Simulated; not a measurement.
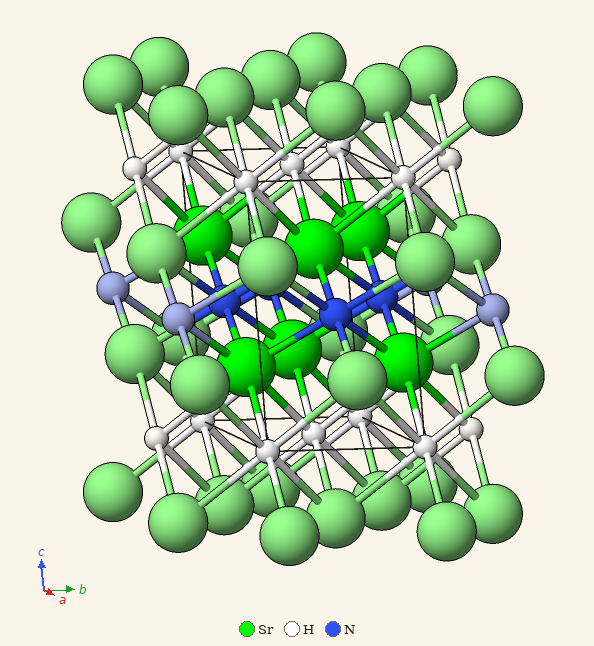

An orthographic ball-and-stick view of the structure, slightly off an axis. The outline marks the conventional unit cell. Bonded neighbours in the next cells are drawn too, in fainter colours.

Sr2HN, space group C2/m (No. 12), a = 6.592 Å, b = 3.917 Å, c = 6.683 Å, α = 90.00°, β = 109.19°, γ = 90.00°. The cell started as a structure listed in the Materials Project. The cell was then strained or its atoms displaced on purpose. It was run through an electronic-structure code as a DFT input.

This one geometry was computed with an electronic-structure code (DFT, plane waves, PAW) at three levels of theory: HSE06, PBE and r2SCAN. It was relaxed with r2SCAN and then strained.

> How does the band gap change with the level of theory?

PBE: a gap of 1.82 eV, direct; r2SCAN: a gap of 2.09 eV, direct; HSE06: a gap of 2.68 eV, direct.

> Collect the results in a table.

| level | cutoff (eV) | k-mesh of the run's cell | gap (eV) | pressure (GPa) |
| --- | --- | --- | --- | --- |
| HSE06 | 420 | 6×6×6 | 2.68 | -1.7 |
| PBE | 420 | 8×8×8 | 1.82 | -0.7 |
| r2SCAN | 500 | 8×8×8 | 2.09 | -1.4 |

Gaps are taken on the k-mesh, the band path or extra points of each run.

Wall times with 4 atoms in the input: PBE single point, 6.4 s; r2SCAN single point, 17 s; HSE06 single point, 3.4 min. They ran on 4 threads of Arm Neoverse N1. This isn't a like-for-like benchmark. The hosts were shared, and the program was a development build.
